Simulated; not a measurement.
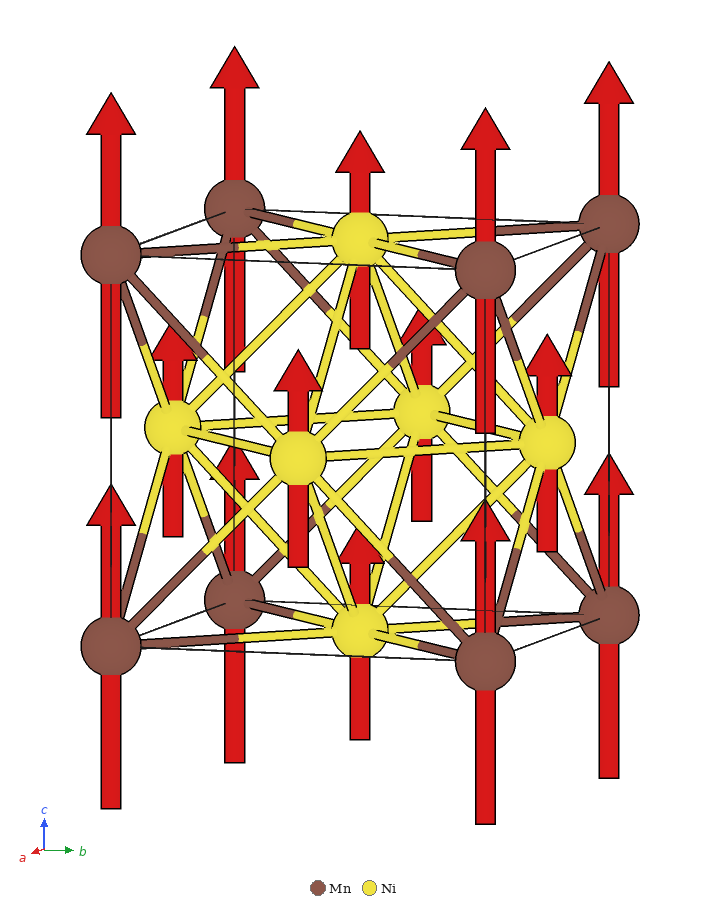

Drawn in the ball-and-stick manner and seen slightly off an axis. The simulation cell is drawn as a box. Arrows are the site magnetic moments above 0.25 μB; longer means larger, and red and blue are up and down (without spin-orbit coupling the axis itself is arbitrary).

This is the state reached for MnNi$_{3}$. Level of theory and settings: DFT PBE, scalar-relativistic, plane waves, PAW, a cutoff energy of 420 eV, Brillouin-zone sampling on a 12×12×12 mesh, Gaussian smearing of 0.1 eV, collinear spins.

Question: Characterise the magnetic order.

Answer: Ferromagnetic (within this cell). Site moments: 1 Mn +3.1 μB and 3 Ni +0.6 μB. The net spin moment of the whole cell is 4.7 μB.

Its origin is a structure based on an entry of the Crystallography Open Database. The cell was then strained or its atoms displaced on purpose. A calculation with the program used it as input.

At this level of theory the cell isn't at rest (compressed, at 6 GPa), so its distances can differ from those at equilibrium, the more so the softer the solid, and its magnetic state may change on relaxation.

Timing: the PBE single point behind this (4 atoms in its input) needed 33 s (wall time) on one thread (processor not recorded). The command was `dft run input.yaml --threads 1 --pin off --max-ram 2560MiB --backend cpu --events-out ev --progress --plain --runs-dir out`. The program was a development build.
